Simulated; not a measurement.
# Nudged elastic band, with input and output: Zr$_{8}$HS$_{16}$ (charge −1) (part 1 of 3)

System: Zr$_{8}$HS$_{16}$ (defect cell, 25 atoms in the cell, total charge −1).
Method: DFT PBE, scalar-relativistic, plane waves, PAW, no spin polarisation.

The structure derives from a Materials Project entry. It belongs to a series of runs on one base structure; here: climbing-image band for the jump of H by 2.41 A. Figures and captions count atoms from 1; the log counts them from 0 in places.

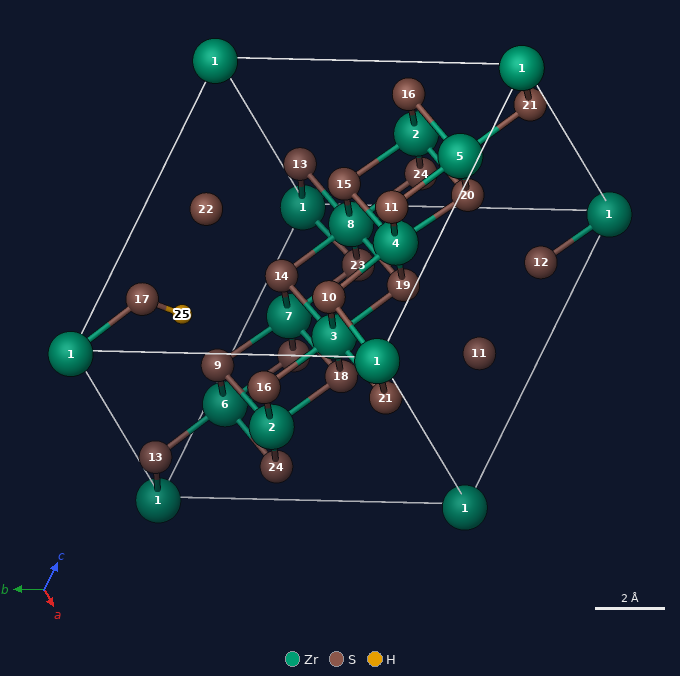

The input geometry (ball-and-stick view of the cell of the calculation, seen at an oblique angle; atoms are numbered from 1 in the order of the input). An atom can appear more than once, as a periodic image. Near neighbours in the periodic cell (some may lie outside the picture): Zr has 6 S at 2.51 to 2.69 Å; S has 3 Zr at 2.51 to 2.63 Å; S has 1 H at 1.36 Å and 3 Zr at 2.69 Å; H has 1 S at 1.36 Å.

### Key numbers

| quantity | value |
| --- | --- |
| outcome | converged |
| barrier, forward | 0.741 eV |
| barrier, backward | 0.741 eV |
| electrons treated | 194 |
| hardware | 4 threads of Intel Xeon (Granite Rapids), 16 GiB of memory available, shared host |
| wall time | 2.6 min (CPU time 7.9 min) |
| peak memory | 2.8 GiB |

The cell is charged and computed with a neutralising background, so its energy and pressure depend on the cell and aren't those of a real crystal. The order of the saddle point was not checked.

### Input file
```yaml
crystal:
  lattice:
    - [5.5278124674, -3.1914840161, 6.7579086874]
    - [5.5278124674, -3.1914840161, -6.7579086874]
    - [-1.8426041558, 9.5744520483, 0.0]
  atoms:
    - { symbol: Zr, position: [-0.0053869552, 9.26569e-05, -0.0149884547] }
    - { symbol: Zr, position: [0.5018781343, 0.4973483002, 0.0022889991] }
    - { symbol: Zr, position: [0.3744170744, 0.3735585389, 0.2499864201] }
    - { symbol: Zr, position: [0.2596079921, 0.2651474191, 0.5150267831] }
    - { symbol: Zr, position: [0.124380623, 0.1250117376, 0.7467354499] }
    - { symbol: Zr, position: [0.8615625281, 0.8692203494, 0.2500135799] }
    - { symbol: Zr, position: [0.7495775514, 0.7450712778, 0.4977125398] }
    - { symbol: Zr, position: [0.6276818966, 0.6282434206, 0.7532913151] }
    - { symbol: S, position: [0.5936085414, 0.8171350645, 0.249984931] }
    - { symbol: S, position: [0.1025114727, 0.3132677934, 0.2499726837] }
    - { symbol: S, position: [0.9779399372, 0.189527595, 0.4979405487] }
    - { symbol: S, position: [0.8469199592, 0.0684418391, 0.7458821287] }
    - { symbol: S, position: [0.7299675484, 0.9415344175, 0.0020047258] }
    - { symbol: S, position: [0.4754893276, 0.6920444492, 0.4994201114] }
    - { symbol: S, position: [0.3510803591, 0.5726054744, 0.7541484759] }
    - { symbol: S, position: [0.2260684475, 0.4426530934, 0.0005565722] }
    - { symbol: S, position: [0.1471622064, 0.9354664666, 0.2500998527] }
    - { symbol: S, position: [0.649885099, 0.4293086212, 0.2500586277] }
    - { symbol: S, position: [0.525257829, 0.310057748, 0.5019915305] }
    - { symbol: S, position: [0.4014449925, 0.1821426479, 0.7503875012] }
    - { symbol: S, position: [0.2733008347, 0.0580826789, -0.0019321232] }
    - { symbol: S, position: [0.0239196409, 0.8082323474, 0.4987596038] }
    - { symbol: S, position: [0.9011403284, 0.6817944365, 0.7497035864] }
    - { symbol: S, position: [0.7752214919, 0.5594967436, 0.001346132] }
    - { symbol: H, position: [0.2459849369, 0.8328899473, 0.2501201372] }
total_charge: -1
basis:
  ecutwfc: 420
  xc_grid: 2
kpoints:
  mp_grid: { grid: [2, 2, 2], shift: [0.5, 0.5, 0.5] }
hamiltonian:
  xc: pbe
scf:
  occupations: { method: gaussian, width: 0.02 }
output:
  forces: true
neb:
  images: 3
  f_tol: 0.05
  max_iterations: 70
  order_check: false
  final_atoms:
    - { symbol: Zr, position: [0.0005829256, 0.0014414611, 1.35799e-05] }
    - { symbol: Zr, position: [0.5134374719, 0.5057796506, -1.35799e-05] }
    - { symbol: Zr, position: [0.3803869552, 0.3749073431, 0.2649884547] }
    - { symbol: Zr, position: [0.250619377, 0.2499882624, 0.5032645501] }
    - { symbol: Zr, position: [0.1153920079, 0.1098525809, 0.7349732169] }
    - { symbol: Zr, position: [0.8731218657, 0.8776516998, 0.2477110009] }
    - { symbol: Zr, position: [0.7473181034, 0.7467565794, 0.4967086849] }
    - { symbol: Zr, position: [0.6254224486, 0.6299287222, 0.7522874602] }
    - { symbol: S, position: [0.5997785081, 0.8155032564, 0.248653868] }
    - { symbol: S, position: [0.1016991653, 0.3169173211, 0.2519321232] }
    - { symbol: S, position: [0.9735550075, 0.1928573521, 0.4996124988] }
    - { symbol: S, position: [0.849742171, 0.064942252, 0.7480084695] }
    - { symbol: S, position: [0.725114901, 0.9456913788, -5.86277e-05] }
    - { symbol: S, position: [0.4738596716, 0.6932055635, 0.5002964136] }
    - { symbol: S, position: [0.3510803591, 0.5667676526, 0.7512403962] }
    - { symbol: S, position: [0.2278377936, 0.4395335334, -9.98527e-05] }
    - { symbol: S, position: [0.1489315525, 0.9323469066, 0.2494434278] }
    - { symbol: S, position: [0.6450324516, 0.4334655825, 0.2479952742] }
    - { symbol: S, position: [0.5280800408, 0.3065581609, 0.5041178713] }
    - { symbol: S, position: [0.3970600628, 0.185472405, 0.7520594513] }
    - { symbol: S, position: [0.2724885273, 0.0617322066, 2.73163e-05] }
    - { symbol: S, position: [0.0239196409, 0.8023945256, 0.4958515241] }
    - { symbol: S, position: [0.8995106724, 0.6829555508, 0.7505798886] }
    - { symbol: S, position: [0.7813914586, 0.5578649355, 1.5069e-05] }
    - { symbol: H, position: [0.1290150631, 0.5421100527, -0.0001201372] }
```

Launch command:
```bash
dft run input.yaml --threads 4 --pin off --max-ram 10240MiB --backend cpu --events-out ev --progress --plain --runs-dir out
```

### Log
```
Warning: neb: disabling space-group detection — the band's intermediate images generally break the endpoint symmetry, so no spatial operation reduces the k-mesh or symmetrises the density, except that a semilocal band can use its path's symmetry ahead of convergence; time reversal is kept, so that k and −k are solved as one point where they differ and the mesh holds both, and exact exchange and, on two spinor components, a DFT+U term hold to it where the run has them: on two components no moment then forms, and a state that bears one, which a typed moment (crystal.atoms[].spin; refused beside efield: under a hybrid functional) reaches, can lie lower, under hf by electronvolts; crystal.symmetry.detect: false (a key that needs symmetry detection or time reversal refuses this as the deck is read) with time_reversal: false beside it drops time reversal too
Engine: dft, x86_64-unknown-linux-gnu
Pseudopotentials: kind: paw
Pseudopotential: Zr, paw, valence charge 12, recommended cutoff 420 eV (normal), Zr.paw
Pseudopotential: S, paw, valence charge 6, recommended cutoff 420 eV (normal), S.paw
Pseudopotential: H, paw, valence charge 1, recommended cutoff 420 eV (normal), H.paw
Functional definition: PBE
  parameter kappa = 0.804
  parameter beta = 0.06672455060314922
  exchange = pbe_x(kappa = kappa, mu = beta*pi^2/3)
  correlation = pbe_c(beta = beta)
parallel-image band execution: 3 concurrent image workers
NEB image 0
Crystal: 25 atoms, lattice volume = 635.853 Å³
Basis set: ecut = 420 eV, 12415 PW (Γ), exchange–correlation on 128×128×144 points (8 copies of the dense FFT grid, shifted against one another)
Bands: 122, of which v1, the nominal top of the filled ones, is band 97 counted from 1 (96 counted from 0)
Symmetry: 1 space group operations
k-points: 4 of 8 (time reversal used)
Non-local potential: Zr, projectors of the file, l = 0: 3, l = 1: 2, l = 2: 2, l = 3: 2
Non-local potential: S, projectors of the file, l = 0: 2, l = 1: 2, l = 2: 2
Non-local potential: H, projectors of the file, l = 0: 2, l = 1: 1
PAW form: soft (Blöchl's): semilocal exchange-correlation on the pseudo side does not see the compensation charge
PAW one-centre angular grid: Zr, 590 points (default); XC on 64 Gauss nodes
PAW one-centre angular grid: S, 110 points (default); XC on 64 Gauss nodes
PAW one-centre angular grid: H, 110 points (default); XC on 64 Gauss nodes
Initial density: superposition of atomic densities (neutral atoms scaled as one to the charged cell's electrons: chi_scale 0, normalization atom), corrected by the library's trained network
Initial wavefunctions: pseudopotential atomic-orbital guess
Functional: x = pbe(κ = 0.804, μ = 0.2195149727645171), c = pbe(β = 0.06672455060314922)
SCF iter   1: F=—  HF=-47950.228448 eV  |F-HF|=—  |Δ(HF+E_count)|=         —  Δρ=6.71e-3  dr2=8.90e-1  ethr=1.77e-3  ⟨swp⟩=6.0  Hψ=1846  notcnv=0  defer=36
preconditioner: auto → Resta (q_TF=auto, 2.239 Å⁻¹)  ε∞=6.1  [insulator: Δε(μ)=0.148 eV  Ē_g=7.470 eV  σ=0.020 eV  W_gap=1.00  n_scr=128 (ndim 8)  ℏωp=16.8 eV  f_vac=0.136  D(μ)=0.00/eV (n_scr^D=0)  ε∞_Penn≈6.1]
SCF iter   2: F=—  HF=-47950.049596 eV  |F-HF|=—  |Δ(HF+E_count)|=   1.79e-1  Δρ=2.90e-3  dr2=1.10e-1  ethr=4.59e-4  ⟨swp⟩=3.0  Hψ=783  notcnv=0  defer=73
SCF iter   3: F=—  HF=-47950.024470 eV  |F-HF|=—  |Δ(HF+E_count)|=   2.51e-2  Δρ=9.81e-4  dr2=1.71e-2  ethr=5.67e-5  ⟨swp⟩=2.0  Hψ=634  notcnv=0  defer=73
SCF iter   4: F=—  HF=-47950.022249 eV  |F-HF|=—  |Δ(HF+E_count)|=   2.22e-3  Δρ=3.54e-4  dr2=1.49e-3  ethr=8.80e-6  ⟨swp⟩=2.0  Hψ=621  notcnv=0  defer=73
SCF iter   5: F=—  HF=-47950.022861 eV  |F-HF|=—  |Δ(HF+E_count)|=   6.12e-4  Δρ=1.16e-4  dr2=2.56e-4  ethr=7.69e-7  ⟨swp⟩=2.0  Hψ=675  notcnv=0  defer=73
SCF iter   6: F=—  HF=-47950.022949 eV  |F-HF|=—  |Δ(HF+E_count)|=   8.75e-5  Δρ=6.27e-5  dr2=8.66e-5  ethr=1.32e-7  ⟨swp⟩=2.0  Hψ=611  notcnv=0  defer=73
SCF iter   7: F=—  HF=-47950.023614 eV  |F-HF|=—  |Δ(HF+E_count)|=   6.65e-4  Δρ=1.72e-5  dr2=4.08e-6  ethr=4.46e-8  ⟨swp⟩=2.0  Hψ=673  notcnv=0  defer=73
SCF iter   8: F=—  HF=-47950.023618 eV  |F-HF|=—  |Δ(HF+E_count)|=   4.05e-6  Δρ=6.84e-6  dr2=7.38e-7  ethr=2.10e-9  ⟨swp⟩=2.0  Hψ=675  notcnv=0  defer=73
SCF iter   9: F=—  HF=-47950.023619 eV  |F-HF|=—  |Δ(HF+E_count)|=   5.52e-7  Δρ=3.09e-6  dr2=2.06e-7  ethr=3.80e-10  ⟨swp⟩=2.0  Hψ=611  notcnv=0  defer=73
SCF iter  10: F=-47950.023619 eV  HF=-47950.023619 eV  |F-HF|=1.19e-9  |Δ(HF+E_count)|=   3.48e-8  Δρ=1.33e-6  dr2=2.65e-8  ethr=5.15e-11  ⟨swp⟩=4.0  Hψ=1476  notcnv=0
SCF 1 converged in 10 iterations: F = -47950.023619 eV  dr2 = 2.65e-8
  greatest PAW one-centre occupation: 0.995 electrons in one spin orbital (limit 2), on the Zr atom at site 5 (counted from 0), in its partial waves of l = 0
NSCF: frozen V_eff on 4 k-points
NEB image 4
SCF iter   1: F=—  HF=-47950.228432 eV  |F-HF|=—  |Δ(HF+E_count)|=         —  Δρ=6.71e-3  dr2=8.90e-1  ethr=1.77e-3  ⟨swp⟩=6.0  Hψ=1854  notcnv=0  defer=36
SCF iter   2: F=—  HF=-47950.049594 eV  |F-HF|=—  |Δ(HF+E_count)|=   1.79e-1  Δρ=2.90e-3  dr2=1.10e-1  ethr=4.59e-4  ⟨swp⟩=3.0  Hψ=783  notcnv=0  defer=73
SCF iter   3: F=—  HF=-47950.024464 eV  |F-HF|=—  |Δ(HF+E_count)|=   2.51e-2  Δρ=9.81e-4  dr2=1.71e-2  ethr=5.67e-5  ⟨swp⟩=2.0  Hψ=634  notcnv=0  defer=73
SCF iter   4: F=—  HF=-47950.022246 eV  |F-HF|=—  |Δ(HF+E_count)|=   2.22e-3  Δρ=3.54e-4  dr2=1.50e-3  ethr=8.80e-6  ⟨swp⟩=2.0  Hψ=621  notcnv=0  defer=73
SCF iter   5: F=—  HF=-47950.022849 eV  |F-HF|=—  |Δ(HF+E_count)|=   6.03e-4  Δρ=1.17e-4  dr2=2.67e-4  ethr=7.71e-7  ⟨swp⟩=2.0  Hψ=675  notcnv=0  defer=73
SCF iter   6: F=—  HF=-47950.022934 eV  |F-HF|=—  |Δ(HF+E_count)|=   8.52e-5  Δρ=6.27e-5  dr2=8.47e-5  ethr=1.38e-7  ⟨swp⟩=2.0  Hψ=611  notcnv=0  defer=73
SCF iter   7: F=—  HF=-47950.023614 eV  |F-HF|=—  |Δ(HF+E_count)|=   6.80e-4  Δρ=1.72e-5  dr2=4.06e-6  ethr=4.37e-8  ⟨swp⟩=2.0  Hψ=673  notcnv=0  defer=73
SCF iter   8: F=—  HF=-47950.023618 eV  |F-HF|=—  |Δ(HF+E_count)|=   4.20e-6  Δρ=6.87e-6  dr2=7.48e-7  ethr=2.10e-9  ⟨swp⟩=2.0  Hψ=675  notcnv=0  defer=73
SCF iter   9: F=—  HF=-47950.023619 eV  |F-HF|=—  |Δ(HF+E_count)|=   5.66e-7  Δρ=3.11e-6  dr2=2.08e-7  ethr=3.85e-10  ⟨swp⟩=2.0  Hψ=611  notcnv=0  defer=73
SCF iter  10: F=-47950.023619 eV  HF=-47950.023619 eV  |F-HF|=6.55e-11  |Δ(HF+E_count)|=   3.51e-8  Δρ=1.34e-6  dr2=2.67e-8  ethr=5.15e-11  ⟨swp⟩=4.0  Hψ=1476  notcnv=0
SCF 2 converged in 10 iterations: F = -47950.023619 eV  dr2 = 2.67e-8
[... from here on the iterations of each SCF are left out, up to the last one ...]
NSCF: frozen V_eff on 4 k-points
NEB end point (image 0): max|allowed force component| = 1.541e-2 eV/Å (the criterion of neb.relax_end_points is 1.000e-2)
NEB end point (image 4): max|allowed force component| = 1.541e-2 eV/Å (the criterion of neb.relax_end_points is 1.000e-2)
NEB image 1
preconditioner: auto → Resta (q_TF=auto, 2.239 Å⁻¹)  ε∞=6.2  [insulator: Δε(μ)=0.186 eV  Ē_g=7.384 eV  σ=0.020 eV  W_gap=1.00  n_scr=128 (ndim 8)  ℏωp=16.8 eV  f_vac=0.133  D(μ)=0.00/eV (n_scr^D=0)  ε∞_Penn≈6.2]
SCF 3 converged in 10 iterations: F = -47949.229871 eV  dr2 = 6.82e-8
NEB image 2
preconditioner: auto → Resta (q_TF=auto, 2.239 Å⁻¹)  ε∞=6.2  [insulator: Δε(μ)=0.332 eV  Ē_g=7.347 eV  σ=0.020 eV  W_gap=1.00  n_scr=128 (ndim 8)  ℏωp=16.8 eV  f_vac=0.132  D(μ)=0.00/eV (n_scr^D=0)  ε∞_Penn≈6.2]
SCF 4 converged in 11 iterations: F = -47948.562227 eV  dr2 = 2.76e-8
NEB image 3
SCF 5 converged in 10 iterations: F = -47949.229871 eV  dr2 = 6.71e-8
NEB iter   1: max|band force component| = 2.334e0 eV/Å  barrier→ = 1.4614 eV  barrier← = 1.4614 eV  Δτ_max = 0.2000 Å  (51 SCF iters)
NEB image 1
Initial density: handed on by an earlier stage of this run
Initial wavefunctions: those handed on with the density
preconditioner: auto → Resta (q_TF=auto, 2.239 Å⁻¹)  ε∞=6.2  [insulator: Δε(μ)=0.194 eV  Ē_g=7.334 eV  σ=0.020 eV  W_gap=1.00  n_scr=128 (ndim 8)  ℏωp=16.8 eV  f_vac=0.132  D(μ)=0.00/eV (n_scr^D=0)  ε∞_Penn≈6.2]
SCF 6 converged in 10 iterations: F = -47949.742220 eV  dr2 = 5.10e-8
NEB image 2
preconditioner: auto → Resta (q_TF=auto, 2.239 Å⁻¹)  ε∞=6.4  [insulator: Δε(μ)=0.235 eV  Ē_g=7.250 eV  σ=0.020 eV  W_gap=1.00  n_scr=128 (ndim 8)  ℏωp=16.8 eV  f_vac=0.134  D(μ)=0.00/eV (n_scr^D=0)  ε∞_Penn≈6.4]
SCF 7 converged in 10 iterations: F = -47948.887203 eV  dr2 = 2.71e-8
NEB image 3
SCF 8 converged in 10 iterations: F = -47949.742220 eV  dr2 = 5.08e-8
NEB iter   2: max|band force component| = 8.714e-1 eV/Å  barrier→ = 1.1364 eV  barrier← = 1.1364 eV  Δτ_max = 0.1515 Å  (30 SCF iters)
[... from here on the SCF iterations and repeated set-up lines of each step are left out, up to the last step ...]
NEB image 1
SCF 9 converged in 10 iterations: F = -47949.741235 eV  dr2 = 2.23e-8
NEB image 2
SCF 10 converged in 10 iterations: F = -47949.145608 eV  dr2 = 1.36e-8
NEB image 3
SCF 11 converged in 10 iterations: F = -47949.741234 eV  dr2 = 2.24e-8
```
